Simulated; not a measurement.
## Geometry relaxation, with input and output: SnO2 (part 3 of 3)

The same run, continued: SnO2 (slab, 18 atoms in the cell); DFT PBEsol, scalar-relativistic, plane waves, PAW, no spin polarisation; cutoff 420 eV, 4×6×1 k-mesh, Gaussian smearing of 0.05 eV. The structure derives from an entry of the Crystallography Open Database. The input holds or restrains some coordinates. It belongs to a series of runs on one base structure; here: lower part held, upper part relaxed from the bulk's places.

Geometry of the input (Å; fractional positions):
```
6.4241  0.0000  0.0000
0.0000  4.7690  0.0000
0.0000  0.0000  21.6167
O  0.2500  0.1937  0.3470
O  0.7500  0.1937  0.3470
Sn 0.0000  0.0000  0.3897
Sn 0.5000  0.0000  0.3897
O  0.2500  0.8063  0.4324
O  0.7500  0.8063  0.4324
O  0.0000  0.3063  0.4573
O  0.5000  0.3063  0.4573
Sn 0.2500  0.5000  0.5000
Sn 0.7500  0.5000  0.5000
O  0.0000  0.6937  0.5427
O  0.5000  0.6937  0.5427
O  0.2500  0.1937  0.5676
O  0.7500  0.1937  0.5676
Sn 0.0000  0.0000  0.6103
Sn 0.5000  0.0000  0.6103
O  0.2500  0.8063  0.6530
O  0.7500  0.8063  0.6530
```

### Output, continued
```
  k-point 2: bands = ["-23.0112", "-22.9388", "-22.9079", "-22.7810", "-22.7139", "-22.6201", "-22.3796", "-22.2669", "-22.1829", "-22.1455", "-22.1374", "-22.1070", "-22.1010", "-22.0953", "-22.0924", "-22.0850", "-22.0832", "-22.0273", "-22.0115", "-22.0048", "-22.0020", "-21.9937", "-21.9820", "-21.9619", "-21.9475", "-21.9038", "-21.9034", "-21.8965", "-21.8600", "-21.7719", "-20.2340", "-19.3444", "-19.3110", "-19.2463", "-19.1229", "-18.7520", "-18.3534", "-17.8749", "-17.6702", "-17.6445", "-16.8680", "-16.7801", "-9.4906", "-9.4844", "-8.9248", "-8.7563", "-7.4742", "-7.1063", "-6.9886", "-6.5773", "-6.4126", "-6.0736", "-5.6699", "-5.5712", "-5.4465", "-4.8498", "-4.7595", "-4.7543", "-4.5513", "-4.4736", "-4.1542", "-4.1187", "-3.5932", "-3.4560", "-3.3701", "-3.3247", "-3.2135", "-3.2040", "-3.0056", "-2.8893", "-2.7493", "-2.7127", "-2.6811", "-2.5734", "-2.4146", "-2.3274", "-2.2336", "-2.1528", "0.2325", "0.6923", "1.5001", "2.1868", "2.4711", "3.3278", "4.0979", "4.1856", "4.3862", "4.4762", "5.1518", "5.3555", "5.6318", "5.9538", "6.2213", "6.5613", "7.2724", "7.2918"]
  k-point 11: bands = ["-22.7628", "-22.7628", "-22.7306", "-22.7306", "-22.5895", "-22.5895", "-22.4262", "-22.4262", "-22.3474", "-22.3474", "-22.2984", "-22.2984", "-22.0906", "-22.0906", "-22.0630", "-22.0630", "-22.0358", "-22.0358", "-22.0135", "-22.0135", "-22.0091", "-22.0091", "-21.9698", "-21.9698", "-21.9574", "-21.9574", "-21.9477", "-21.9477", "-21.9013", "-21.9013", "-19.5004", "-19.5004", "-19.3856", "-19.3856", "-18.8141", "-18.8141", "-18.1803", "-18.1803", "-17.4019", "-17.4019", "-17.2442", "-17.2442", "-8.8718", "-8.8718", "-8.4986", "-8.4986", "-8.0651", "-8.0651", "-6.6156", "-6.6156", "-5.9075", "-5.9075", "-5.7281", "-5.7281", "-5.1655", "-5.1655", "-4.9444", "-4.9444", "-4.7461", "-4.7461", "-4.4553", "-4.4553", "-3.8215", "-3.8215", "-3.5654", "-3.5654", "-3.2480", "-3.2480", "-2.9779", "-2.9779", "-2.6378", "-2.6378", "-2.6037", "-2.6037", "-2.4384", "-2.4384", "-2.2047", "-2.2047", "1.2462", "1.2462", "1.9369", "1.9369", "2.8766", "2.8766", "4.7413", "4.7413", "5.0731", "5.0731", "6.0487", "6.0487", "6.1676", "6.1676", "6.5538", "6.5538", "7.2580", "7.2580"]
--- Relaxed structure (6 steps of the walk, 6 accepted, 0 SCFs on fresh bases) ---
  F+E_penalty+E_count = -42423.76967098 eV   max|allowed force component| = 1.337e-2 eV/Å
  atoms:
    - { symbol: O, position: [0.25, 0.1937234956, 0.34695411] }
    - { symbol: O, position: [0.75, 0.1937234956, 0.34695411] }
    - { symbol: Sn, position: [0.0, 0.0, 0.38969244160000005] }
    - { symbol: Sn, position: [0.5, 0.0, 0.38969244160000005] }
    - { symbol: O, position: [0.25, 0.8062765044, 0.4324307732] }
    - { symbol: O, position: [0.75, 0.8062765044, 0.4324307732] }
    - { symbol: O, position: [0.0, 0.3062765044, 0.4572616684] }
    - { symbol: O, position: [0.5, 0.3062765044, 0.4572616684] }
    - { symbol: Sn, position: [0.25, 0.49522725139296603, 0.500129787673718] }
    - { symbol: Sn, position: [0.75, 0.49522725139296603, 0.500129787673718] }
    - { symbol: O, position: [-8.431759954929899e-36, 0.703013671971844, 0.5410175098366997] }
    - { symbol: O, position: [0.5, 0.703013671971844, 0.5410175098366997] }
    - { symbol: O, position: [0.25, 0.2183739007677687, 0.5723964464197424] }
    - { symbol: O, position: [0.75, 0.2183739007677687, 0.5723964464197424] }
    - { symbol: Sn, position: [2.2484693213146397e-35, -0.016771685085460394, 0.6118061564237391] }
    - { symbol: Sn, position: [0.5, -0.016771685085460394, 0.6118061564237391] }
    - { symbol: O, position: [0.25, 0.8577002920364355, 0.6602801724492925] }
    - { symbol: O, position: [0.75, 0.8577002920364355, 0.6602801724492925] }
```

### Trajectory as extended XYZ (Å, eV, eV/Å), 6 frames, from step=1 to step=6
```
18
Lattice="6.4241 0.0000 0.0000 0.0000 4.7690 0.0000 0.0000 0.0000 21.6167" Properties=species:S:1:pos:R:3:forces:R:3 step=1 energy=-42423.20630
O     1.6060    0.9239    7.5000    0.0000  -1.3432   0.2176
O     4.8181    0.9239    7.5000    0.0000  -1.3432   0.2176
Sn    0.0000    0.0000    8.4239    0.0000   2.2765  -0.4433
Sn    3.2121    0.0000    8.4239    0.0000   2.2765  -0.4433
O     1.6060    3.8451    9.3477    0.0000  -0.7192  -0.0553
O     4.8181    3.8451    9.3477    0.0000  -0.7192  -0.0553
O     0.0000    1.4606    9.8845    0.0000  -0.0135   0.1889
O     3.2121    1.4606    9.8845    0.0000  -0.0135   0.1889
Sn    1.6060    2.3845   10.8083    0.0000   0.0000   0.0000
Sn    4.8181    2.3845   10.8083    0.0000   0.0000   0.0000
O     0.0000    3.3083   11.7322    0.0000   0.0135  -0.1889
O     3.2121    3.3083   11.7322    0.0000   0.0135  -0.1889
O     1.6060    0.9239   12.2690    0.0000   0.7192   0.0553
O     4.8181    0.9239   12.2690    0.0000   0.7192   0.0553
Sn    0.0000    0.0000   13.1928    0.0000  -2.2765   0.4433
Sn    3.2121    0.0000   13.1928    0.0000  -2.2765   0.4433
O     1.6060    3.8451   14.1167    0.0000   1.3432  -0.2176
O     4.8181    3.8451   14.1167    0.0000   1.3432  -0.2176
18
Lattice="6.4241 0.0000 0.0000 0.0000 4.7690 0.0000 0.0000 0.0000 21.6167" Properties=species:S:1:pos:R:3:forces:R:3 step=2 energy=-42423.67561
O     1.6060    0.9239    7.5000    0.0000  -1.3389   0.2201
O     4.8181    0.9239    7.5000    0.0000  -1.3389   0.2201
Sn    0.0000    0.0000    8.4239    0.0000   2.2551  -0.4564
Sn    3.2121    0.0000    8.4239    0.0000   2.2551  -0.4564
O     1.6060    3.8451    9.3477    0.0000  -0.7691   0.0156
O     4.8181    3.8451    9.3477    0.0000  -0.7691   0.0156
O     0.0000    1.4606    9.8845    0.0000  -0.1254   0.0759
O     3.2121    1.4606    9.8845    0.0000  -0.1254   0.0759
Sn    1.6060    2.3716   10.8063    0.0000  -0.5074   0.0234
Sn    4.8181    2.3716   10.8063    0.0000  -0.5074   0.0234
O     0.0000    3.2893   11.7061    0.0000   0.3862   0.2374
O     3.2121    3.2893   11.7061    0.0000   0.3862   0.2374
O     1.6060    0.9657   12.3387    0.0000   0.4098  -0.2352
O     4.8181    0.9657   12.3387    0.0000   0.4098  -0.2352
Sn    0.0000   -0.0813   13.2064    0.0000  -0.7672   0.5217
Sn    3.2121   -0.0813   13.2064    0.0000  -0.7672   0.5217
O     1.6060    3.9930   14.2508    0.0000   0.4572  -0.4035
O     4.8181    3.9930   14.2508    0.0000   0.4572  -0.4035
18
Lattice="6.4241 0.0000 0.0000 0.0000 4.7690 0.0000 0.0000 0.0000 21.6167" Properties=species:S:1:pos:R:3:forces:R:3 step=3 energy=-42423.76101
O     1.6060    0.9239    7.5000    0.0000  -1.3358   0.2240
O     4.8181    0.9239    7.5000    0.0000  -1.3358   0.2240
Sn    0.0000    0.0000    8.4239    0.0000   2.2159  -0.4434
Sn    3.2121    0.0000    8.4239    0.0000   2.2159  -0.4434
O     1.6060    3.8451    9.3477    0.0000  -0.8176   0.0674
O     4.8181    3.8451    9.3477    0.0000  -0.8176   0.0674
O     0.0000    1.4606    9.8845    0.0000  -0.0080   0.2021
O     3.2121    1.4606    9.8845    0.0000  -0.0080   0.2021
Sn    1.6060    2.3672   10.8144    0.0000  -0.2485   0.0652
Sn    4.8181    2.3672   10.8144    0.0000  -0.2485   0.0652
O     0.0000    3.3274   11.7151    0.0000   0.1554   0.0682
O     3.2121    3.3274   11.7151    0.0000   0.1554   0.0682
O     1.6060    1.0176   12.3730    0.0000   0.1548  -0.1331
O     4.8181    1.0176   12.3730    0.0000   0.1548  -0.1331
Sn    0.0000   -0.0803   13.2378    0.0000  -0.1016  -0.0887
Sn    3.2121   -0.0803   13.2378    0.0000  -0.1016  -0.0887
O     1.6060    4.0859   14.2827    0.0000  -0.0157   0.0377
O     4.8181    4.0859   14.2827    0.0000  -0.0157   0.0377
18
Lattice="6.4241 0.0000 0.0000 0.0000 4.7690 0.0000 0.0000 0.0000 21.6167" Properties=species:S:1:pos:R:3:forces:R:3 step=4 energy=-42423.76384
O     1.6060    0.9239    7.5000    0.0000  -1.3205   0.2296
O     4.8181    0.9239    7.5000    0.0000  -1.3205   0.2296
Sn    0.0000    0.0000    8.4239    0.0000   2.1534  -0.4526
Sn    3.2121    0.0000    8.4239    0.0000   2.1534  -0.4526
O     1.6060    3.8451    9.3477    0.0000  -0.8558   0.0817
O     4.8181    3.8451    9.3477    0.0000  -0.8558   0.0817
O     0.0000    1.4606    9.8845    0.0000  -0.0392   0.1565
O     3.2121    1.4606    9.8845    0.0000  -0.0392   0.1565
Sn    1.6060    2.3537   10.8125    0.0000   0.1594  -0.1282
Sn    4.8181    2.3537   10.8125    0.0000   0.1594  -0.1282
O     0.0000    3.3518   11.6970    0.0000  -0.0984  -0.0723
O     3.2121    3.3518   11.6970    0.0000  -0.0984  -0.0723
O     1.6060    1.0308   12.3541    0.0000  -0.1395   0.2356
O     4.8181    1.0308   12.3541    0.0000  -0.1395   0.2356
Sn    0.0000   -0.0909   13.2228    0.0000   0.1233  -0.0418
Sn    3.2121   -0.0909   13.2228    0.0000   0.1233  -0.0418
O     1.6060    4.0866   14.2724    0.0000   0.0174  -0.0082
O     4.8181    4.0866   14.2724    0.0000   0.0174  -0.0082
18
Lattice="6.4241 0.0000 0.0000 0.0000 4.7690 0.0000 0.0000 0.0000 21.6167" Properties=species:S:1:pos:R:3:forces:R:3 step=5 energy=-42423.76931
O     1.6060    0.9239    7.5000    0.0000  -1.3243   0.2287
O     4.8181    0.9239    7.5000    0.0000  -1.3243   0.2287
Sn    0.0000    0.0000    8.4239    0.0000   2.1735  -0.4523
Sn    3.2121    0.0000    8.4239    0.0000   2.1735  -0.4523
O     1.6060    3.8451    9.3477    0.0000  -0.8249   0.0472
O     4.8181    3.8451    9.3477    0.0000  -0.8249   0.0472
O     0.0000    1.4606    9.8845    0.0000  -0.0412   0.1706
O     3.2121    1.4606    9.8845    0.0000  -0.0412   0.1706
Sn    1.6060    2.3599   10.8109    0.0000   0.0220  -0.0006
Sn    4.8181    2.3599   10.8109    0.0000   0.0220  -0.0006
O     0.0000    3.3503   11.6965    0.0000   0.0003  -0.0216
O     3.2121    3.3503   11.6965    0.0000   0.0003  -0.0216
O     1.6060    1.0395   12.3701    0.0000   0.0193  -0.0109
O     4.8181    1.0395   12.3701    0.0000   0.0193  -0.0109
Sn    0.0000   -0.0789   13.2214    0.0000  -0.0036   0.0353
Sn    3.2121   -0.0789   13.2214    0.0000  -0.0036   0.0353
O     1.6060    4.0971   14.2715    0.0000  -0.0216   0.0034
O     4.8181    4.0971   14.2715    0.0000  -0.0216   0.0034
18
Lattice="6.4241 0.0000 0.0000 0.0000 4.7690 0.0000 0.0000 0.0000 21.6167" Properties=species:S:1:pos:R:3:forces:R:3 step=6 energy=-42423.76967
O     1.6060    0.9239    7.5000    0.0000  -1.3249   0.2281
O     4.8181    0.9239    7.5000    0.0000  -1.3249   0.2281
Sn    0.0000    0.0000    8.4239    0.0000   2.1772  -0.4497
Sn    3.2121    0.0000    8.4239    0.0000   2.1772  -0.4497
O     1.6060    3.8451    9.3477    0.0000  -0.8193   0.0393
O     4.8181    3.8451    9.3477    0.0000  -0.8193   0.0393
O     0.0000    1.4606    9.8845    0.0000  -0.0304   0.1845
O     3.2121    1.4606    9.8845    0.0000  -0.0304   0.1845
Sn    1.6060    2.3617   10.8112    0.0000  -0.0134   0.0090
Sn    4.8181    2.3617   10.8112    0.0000  -0.0134   0.0090
O     0.0000    3.3527   11.6950    0.0000   0.0112  -0.0005
O     3.2121    3.3527   11.6950    0.0000   0.0112  -0.0005
O     1.6060    1.0414   12.3733    0.0000   0.0023   0.0076
O     4.8181    1.0414   12.3733    0.0000   0.0023   0.0076
Sn    0.0000   -0.0800   13.2252    0.0000  -0.0018  -0.0097
Sn    3.2121   -0.0800   13.2252    0.0000  -0.0018  -0.0097
O     1.6060    4.0903   14.2731    0.0000  -0.0009  -0.0087
O     4.8181    4.0903   14.2731    0.0000  -0.0009  -0.0087
```

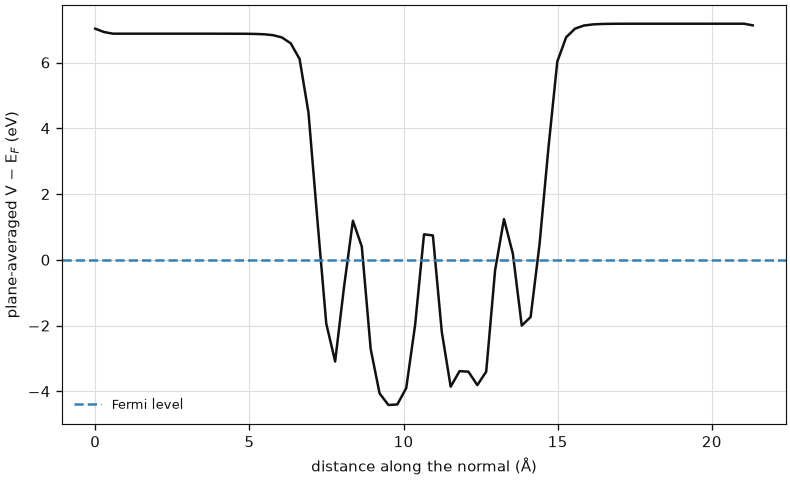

Plane average of the electrostatic potential energy of an electron across the cell, from the Fermi level. The vacuum level lies 7.18 eV above the Fermi level on the upper side and 6.88 eV on the lower.

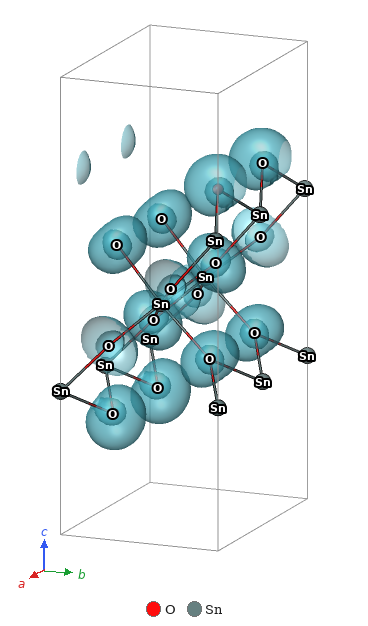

Isosurface of the ELF at 0.75 (cyan), seen slightly off an axis. Only the valence region is drawn (cores and ρ < 0.01 e/Å³ removed). Sticks mark near contacts. Profiles from the grid: Sn–O (2.01 Å): the ELF is about 0.30 at the midpoint. Sn–O (2.06 Å): the ELF is about 0.25 at the midpoint. The plotted fields are those of the smooth pseudo-waves, so they aren't physical inside the PAW spheres.

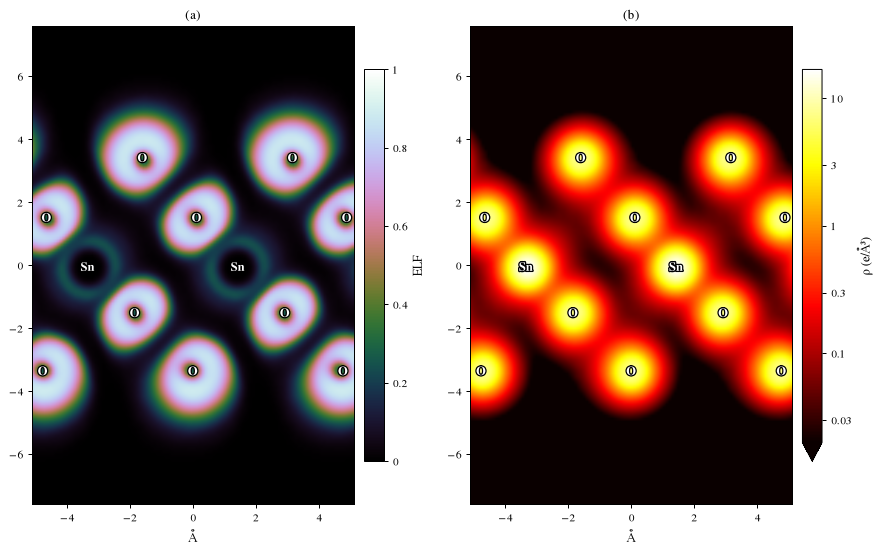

(a) electron localisation function; (b) valence charge density (pseudo) on the (100) plane of the calculation cell, a cut from vacuum to vacuum. Sn–O (2.08 Å): the density is about 0.63 e/Å³ at the midpoint; the ELF is about 0.25 at the midpoint. The density dies away to nearly zero in the vacuum.

### Results in brief

- outcome: converged under the restraints of the input
- electrons treated: 156
- free energy: −42423.7697 eV
- vacuum level above the Fermi level, top face: 7.18 eV
- vacuum level above the Fermi level, bottom face: 6.88 eV
- Fermi energy: −1.399 eV
- gap on the k-point mesh: 1.39 eV
- final volume: 662.26 Å³
- vacuum level above the Fermi level (upper face): 7.18 eV
- largest force (length of the vector) at the end, held atoms and coordinates included: 2.223 eV/Å
- hardware: 4 threads of AMD EPYC (Zen 3), 32 GiB of memory available, shared host
- wall time: 2.4 min (CPU time 9.2 min)
- peak memory: 1.8 GiB

### Remarks

The program warns: the exchange-correlation potential is rough where the density is thin.
